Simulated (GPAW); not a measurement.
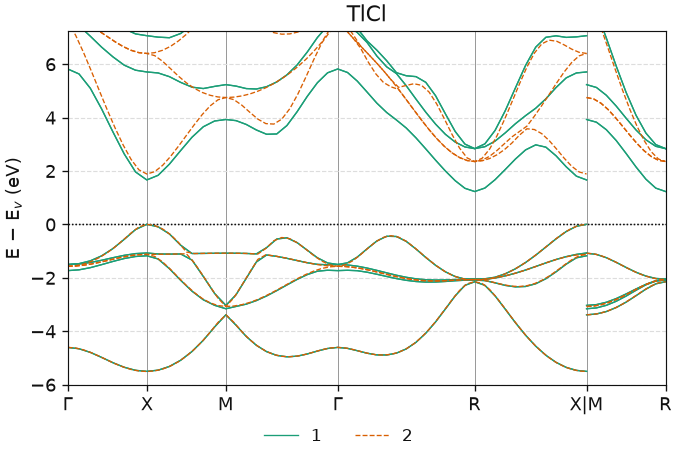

Band structures of CsCl-type TlCl, space group Pm-3m (No. 221), 2 atoms in the cell (cubic a = 3.834 Å), by two methods on the same cell. Each is counted from its own valence-band top.

### Which curve is which? The methods: PBEsol+SOC, PBEsol.

1 is PBEsol+SOC; 2 is PBEsol. PBEsol+SOC gives a gap of 1.23 eV along the path and PBEsol gives a gap of 1.88 eV along the path. Spin-orbit coupling splits levels that are degenerate without it.

Settings. PBEsol+SOC: PAW data sets generated in the run's folder for this functional, spin-orbit coupling, no magnetisation, 7×7×7 k mesh, 600 eV cutoff, Fermi-Dirac smearing of 0.05 eV (GPAW). PBEsol: PAW data sets generated in the run's folder for this functional, no spin polarisation, no spin-orbit coupling, 7×7×7 k mesh, 600 eV cutoff, Fermi-Dirac smearing of 0.05 eV (GPAW 26.7.0).

PBEsol+SOC: spin-orbit coupling was added after a scalar SCF, so levels and gaps hold it while energy, forces, pressure and moments don't. PBEsol+SOC: this program's spin-orbit splittings come out too wide for heavy elements. LDA, GGA and most meta-GGA functionals understate gaps.

Run times: of two timed runs behind this (PBEsol band structure; inputs of 2 atoms), the shorter took 63 s of wall time and the longer 91 s, on one thread of AMD EPYC 7571 or Intel Xeon at 2.7 GHz. The hosts were shared, so the times are rough.
